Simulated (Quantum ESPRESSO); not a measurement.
# Single-point calculation, with input and output: C

- system: C (P6₃/mmc, 8 atoms in the cell)
- method: Kohn-Sham DFT of a periodic cell, PBE, PseudoDojo 0.4 SR PBE stringent, no spin polarisation (Quantum ESPRESSO 7.5)

The structure derives from an entry of the Crystallography Open Database.

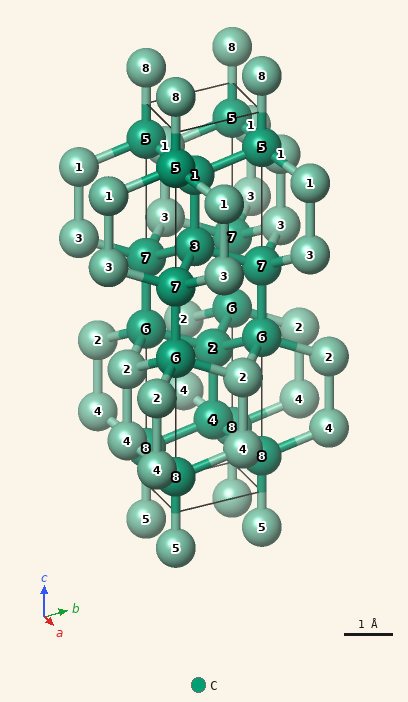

Fig. 1: The input geometry (ball-and-stick view of the cell of the calculation, seen slightly off an axis; neighbours outside the cell are drawn fainter; atoms are numbered from 1 in the order of the input).

### Key numbers

```json
{"quantity": "outcome", "value": "converged"}
{"quantity": "space group (tolerance 0.01 Å)", "value": "P6₃/mmc (194)"}
{"quantity": "electrons treated", "value": "32"}
{"quantity": "free energy", "value": "−1309.8856 eV"}
{"quantity": "Fermi energy", "value": "16.817 eV"}
{"quantity": "gap on the k-point mesh", "value": "4.51 eV"}
{"quantity": "pressure", "value": "3.09 GPa"}
{"quantity": "largest force (length of the vector)", "value": "0.472 eV/Å"}
{"quantity": "hardware", "value": "1 thread of Intel Xeon (Sapphire Rapids), 16 GiB of memory available, shared host"}
{"quantity": "wall time", "value": "4.1 s"}
{"quantity": "peak memory", "value": "0.06 GiB"}
```

The settings depart from the standard set-up of this series, which can bear on the numbers. Points of doubt noted for this run: coarse mesh.

### The input
```
&CONTROL
  calculation = 'scf'
  prefix = 'pwscf'
  outdir = './tmp'
  pseudo_dir = './pseudo'
  tprnfor = .true.
  tstress = .true.
  disk_io = 'nowf'
/
&SYSTEM
  ibrav = 0
  nat = 8
  ntyp = 1
  ecutwfc = 82
  nbnd = 24
  occupations = 'smearing'
  smearing = 'fd'
  degauss = 0.00367493
/
&ELECTRONS
  conv_thr = 1.6d-09
  electron_maxstep = 120
  mixing_beta = 0.5
/
ATOMIC_SPECIES
C     12.0110 C.upf
CELL_PARAMETERS angstrom
   2.5221000000    0.0000000000    0.0000000000
  -1.2610500000    2.1842026709    0.0000000000
   0.0000000000    0.0000000000    8.2371000000
ATOMIC_POSITIONS crystal
C      0.6666666667    0.3333333333    0.8437500000
C      0.3333333333    0.6666666667    0.3437500000
C      0.6666666667    0.3333333333    0.6562500000
C      0.3333333333    0.6666666667    0.1562500000
C      0.0000000000    0.0000000000    0.9062500000
C      0.0000000000    0.0000000000    0.4062500000
C      0.0000000000    0.0000000000    0.5937500000
C      0.0000000000    0.0000000000    0.0937500000
K_POINTS automatic
4 4 1 0 0 0
```

Launched with:
```bash
OMP_NUM_THREADS=1 pw.x -in pw.in > pw.out
```

### The program's output
```
This program is part of the open-source Quantum ESPRESSO suite
     for quantum simulation of materials; please cite
         "P. Giannozzi et al., J. Phys.:Condens. Matter 21 395502 (2009);
         "P. Giannozzi et al., J. Phys.:Condens. Matter 29 465901 (2017);
         "P. Giannozzi et al., J. Chem. Phys. 152 154105 (2020);
          URL
     in publications or presentations arising from this work. More details at

     Message from routine setup:
     using ibrav=0 with symmetry is DISCOURAGED, use correct ibrav instead

     G-vector sticks info
     --------------------
     sticks:   dense  smooth     PW     G-vecs:    dense   smooth      PW
     Sum         511     511    151                30755    30755    4963

     Using Slab Decomposition

     bravais-lattice index     =            0
     lattice parameter (alat)  =       4.7661  a.u.
     unit-cell volume          =     306.2148 (a.u.)^3
     number of atoms/cell      =            8
     number of atomic types    =            1
     number of electrons       =        32.00
     number of Kohn-Sham states=           24
     kinetic-energy cutoff     =      82.0000  Ry
     charge density cutoff     =     328.0000  Ry
     scf convergence threshold =      1.6E-09
     mixing beta               =       0.5000
     number of iterations used =            8  plain     mixing
     Exchange-correlation= PBE
                           (   1   4   3   4   0   0   0)

     celldm(1)=   4.766078  celldm(2)=   0.000000  celldm(3)=   0.000000
     celldm(4)=   0.000000  celldm(5)=   0.000000  celldm(6)=   0.000000

     crystal axes: (cart. coord. in units of alat)
               a(1) = (   1.000000   0.000000   0.000000 )
               a(2) = (  -0.500000   0.866025   0.000000 )
               a(3) = (   0.000000   0.000000   3.265969 )

     reciprocal axes: (cart. coord. in units 2 pi/alat)
               b(1) = (  1.000000  0.577350 -0.000000 )
               b(2) = (  0.000000  1.154701  0.000000 )
               b(3) = (  0.000000 -0.000000  0.306188 )

     PseudoPot. # 1 for C  read from file:
     C.upf
     Pseudo is Norm-conserving + core correction, Zval =  4.0
     Generated using ONCVPSP code by D. R. Hamann
     Using radial grid of 1248 points,  4 beta functions with:
                l(1) =   0
                l(2) =   0
                l(3) =   1
                l(4) =   1

     atomic species   valence    mass     pseudopotential
     C                 4.00    12.01100     C ( 1.00)

     24 Sym. Ops., with inversion, found (12 have fractional translation)

   Cartesian axes

     site n.     atom                  positions (alat units)
         1        C      tau(   1) = (   0.5000000   0.2886751   2.7556612  )
         2        C      tau(   2) = (  -0.0000000   0.5773503   1.1226768  )
         3        C      tau(   3) = (   0.5000000   0.2886751   2.1432920  )
         4        C      tau(   4) = (  -0.0000000   0.5773503   0.5103076  )
         5        C      tau(   5) = (   0.0000000   0.0000000   2.9597843  )
         6        C      tau(   6) = (   0.0000000   0.0000000   1.3267998  )
         7        C      tau(   7) = (   0.0000000   0.0000000   1.9391690  )
         8        C      tau(   8) = (   0.0000000   0.0000000   0.3061846  )

     number of k points=     4  Fermi-Dirac smearing, width (Ry)=  0.0037
                       cart. coord. in units 2pi/alat
        k(    1) = (   0.0000000   0.0000000   0.0000000), wk =   0.1250000
        k(    2) = (   0.0000000   0.2886751   0.0000000), wk =   0.7500000
        k(    3) = (   0.0000000  -0.5773503   0.0000000), wk =   0.3750000
        k(    4) = (   0.2500000   0.4330127   0.0000000), wk =   0.7500000

     Dense  grid:    30755 G-vectors     FFT dimensions: (  27,  27,  90)

     Initial potential from superposition of free atoms

     starting charge      31.9996, renormalised to      32.0000
     Starting wfcs are   32 randomized atomic wfcs

     Self-consistent Calculation

     iteration #  1     ecut=    82.00 Ry     beta= 0.50
     Davidson diagonalization with overlap
     ethr =  1.00E-02,  avg # of iterations =  3.0

     total energy              =     -96.27985924 Ry
     estimated scf accuracy    <       0.44928246 Ry

     iteration #  2     ecut=    82.00 Ry     beta= 0.50
     Davidson diagonalization with overlap
     ethr =  1.40E-03,  avg # of iterations =  1.0

     total energy              =     -96.26608086 Ry
     estimated scf accuracy    <       0.07484593 Ry

     iteration #  3     ecut=    82.00 Ry     beta= 0.50
     Davidson diagonalization with overlap
     ethr =  2.34E-04,  avg # of iterations =  4.5

     total energy              =     -96.27450599 Ry
     estimated scf accuracy    <       0.00081295 Ry

     iteration #  4     ecut=    82.00 Ry     beta= 0.50
     Davidson diagonalization with overlap
     c_bands:  1 eigenvalues not converged
     ethr =  2.54E-06,  avg # of iterations = 15.0

     total energy              =     -96.27479777 Ry
     estimated scf accuracy    <       0.00028672 Ry

     iteration #  5     ecut=    82.00 Ry     beta= 0.50
     Davidson diagonalization with overlap
     ethr =  8.96E-07,  avg # of iterations =  1.2

     total energy              =     -96.27481450 Ry
     estimated scf accuracy    <       0.00000708 Ry

     iteration #  6     ecut=    82.00 Ry     beta= 0.50
     Davidson diagonalization with overlap
     ethr =  2.21E-08,  avg # of iterations =  3.2

     total energy              =     -96.27481708 Ry
     estimated scf accuracy    <       0.00000119 Ry

     iteration #  7     ecut=    82.00 Ry     beta= 0.50
     Davidson diagonalization with overlap
     ethr =  3.71E-09,  avg # of iterations =  2.0

     total energy              =     -96.27481721 Ry
     estimated scf accuracy    <       0.00000003 Ry

     iteration #  8     ecut=    82.00 Ry     beta= 0.50
     Davidson diagonalization with overlap
     ethr =  8.39E-11,  avg # of iterations =  4.0

     End of self-consistent calculation

          k = 0.0000 0.0000 0.0000 (  3825 PWs)   bands (ev):

    -8.1332  -6.4426  -6.3864  -2.3216  -0.0343   6.7623   6.8476  10.4653
    10.4653  11.5403  11.5403  11.7674  11.7674  13.2913  13.5117  13.5117
    18.7283  18.7283  19.2489  20.5534  20.5534  20.9152  21.4917  21.4919

          k = 0.0000 0.2887 0.0000 (  3854 PWs)   bands (ev):

    -6.6108  -4.9540  -4.8873  -0.9675   1.2731   5.2028   6.2314   6.3613
     7.6722   8.1545   8.3848   9.1135   9.7415   9.7941  11.3183  11.8014
    18.4101  19.6875  19.8858  20.9982  21.3684  22.6044  22.7376  24.0122

          k = 0.0000-0.5774 0.0000 (  3858 PWs)   bands (ev):

    -2.7749  -2.1249  -1.2724  -0.1503   0.0219   0.3451   2.9885   3.4589
     4.9815   6.3415   7.0494   8.4687   8.4930   8.9578   9.7961  10.5688
    18.0263  19.1718  19.4226  19.5778  20.5339  21.8835  22.0742  24.8010

          k = 0.2500 0.4330 0.0000 (  3857 PWs)   bands (ev):

    -3.6925  -2.1702  -2.0410   1.1837   1.5431   2.4451   3.1579   4.3192
     4.7206   4.8116   5.3364   7.0697   7.8354   8.2088   9.0713   9.1721
    19.1260  21.1851  21.3079  22.5451  22.9994  23.7432  24.0302  24.3500

     the Fermi energy is    16.8174 ev

!    total energy              =     -96.27481722 Ry
     estimated scf accuracy    <          1.5E-09 Ry
     smearing contrib. (-TS)   =      -0.00000000 Ry
     internal energy E=F+TS    =     -96.27481722 Ry

     The total energy is F=E-TS. E is the sum of the following terms:
     one-electron contribution =      32.85511728 Ry
     hartree contribution      =       7.82971323 Ry
     xc contribution           =     -34.73697056 Ry
     ewald contribution        =    -102.22267716 Ry

     convergence has been achieved in   8 iterations

     Forces acting on atoms (cartesian axes, Ry/au):

     atom    1 type  1   force =    -0.00000000   -0.00000000    0.01833955
     atom    2 type  1   force =     0.00000000   -0.00000000    0.01833955
     atom    3 type  1   force =     0.00000000    0.00000000   -0.01833955
     atom    4 type  1   force =     0.00000000    0.00000000   -0.01833955
     atom    5 type  1   force =     0.00000000    0.00000000    0.01272143
     atom    6 type  1   force =     0.00000000    0.00000000    0.01272143
     atom    7 type  1   force =    -0.00000000   -0.00000000   -0.01272143
     atom    8 type  1   force =    -0.00000000   -0.00000000   -0.01272143

     Total force =     0.044640     Total SCF correction =     0.000036

     Computing stress (Cartesian axis) and pressure

          total   stress  (Ry/bohr**3)                   (kbar)     P=       30.88
   0.00002850   0.00000000   0.00000000            4.19        0.00        0.00
   0.00000000   0.00002850   0.00000000            0.00        4.19        0.00
   0.00000000   0.00000000   0.00057274            0.00        0.00       84.25

=------------------------------------------------------------------------------=
   JOB DONE.
=------------------------------------------------------------------------------=
```

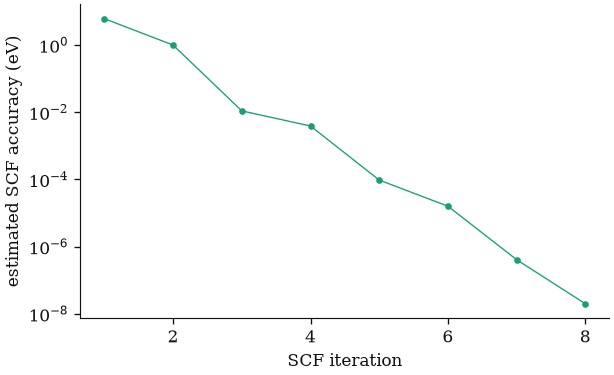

Fig. 2: Convergence of the self-consistent field: estimated SCF accuracy against the iteration. The field takes 8 iterations in all.
